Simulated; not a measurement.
System: VO₂ (space group P4_2/mnm).

Computed with an electronic-structure code: plane-wave DFT, collinear spins; energies at scaled volumes of the given cell, shape and fractions fixed, counted from the fit's minimum, third-order Birch-Murnaghan fit. All runs: collinear spin.

| setting | value |
| --- | --- |
| k mesh | 6×6×9 |
| occupations | Fermi–Dirac |
| smearing width | 0.05 eV |

Settings that differ: BLYP + D3(BJ): density cutoff 1680 eV, wave cutoff 420 eV, potentials built-in PAW; revPBE + D3(BJ): density cutoff 1680 eV, wave cutoff 420 eV, potentials built-in PAW; PBE: density cutoff 4140 eV, wave cutoff 1030 eV, potentials SPMS NC.

What does the calculation give for the energy against volume, with one curve for each functional? The cases: BLYP + D3(BJ); revPBE + D3(BJ); PBE.

The fitted equilibrium volumes, smallest first, are revPBE + D3(BJ) 9.744, BLYP + D3(BJ) 9.824, PBE 9.897 Å³/atom. The fitted bulk moduli, smallest first, are PBE 241.0, BLYP + D3(BJ) 247.9, revPBE + D3(BJ) 249.0 GPa.

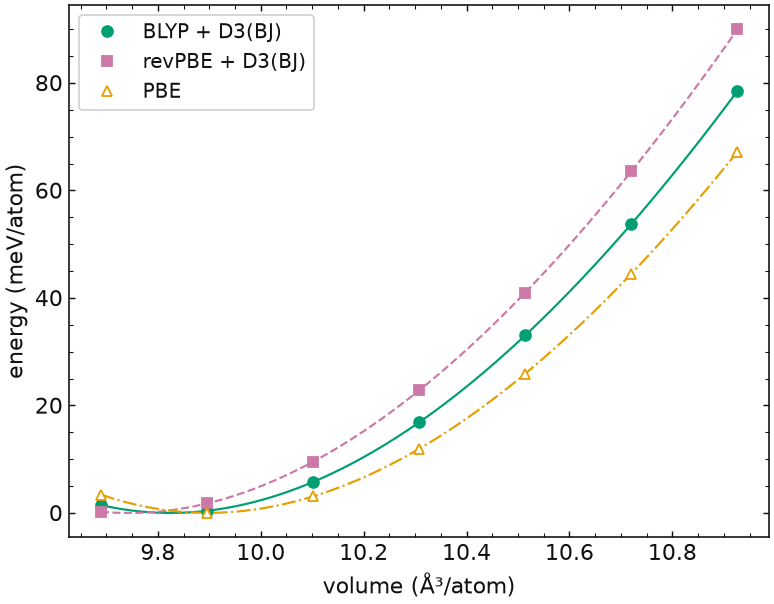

Caveats: the functional was run on potentials made for another functional (BLYP + D3(BJ), revPBE + D3(BJ)); the atomic fractions, and in a volume scan the shape, are frozen while scaling, which makes layered, chain and framework solids too stiff.

Cost: 24 timed runs behind this (inputs of 6 atoms) took 8.4 s to 5.1 min of wall time each (median 32 s), on 2 threads of various AMD EPYC, Arm Neoverse and Intel Xeon processors. Of these: revPBE+D3(BJ) single point (7 runs), 8.4 to 13 s each; PBE equation of state, 5.1 min. The times give a sense of scale, and aren't a controlled comparison. The hosts were shared, so the times are rough. The program was a development build.
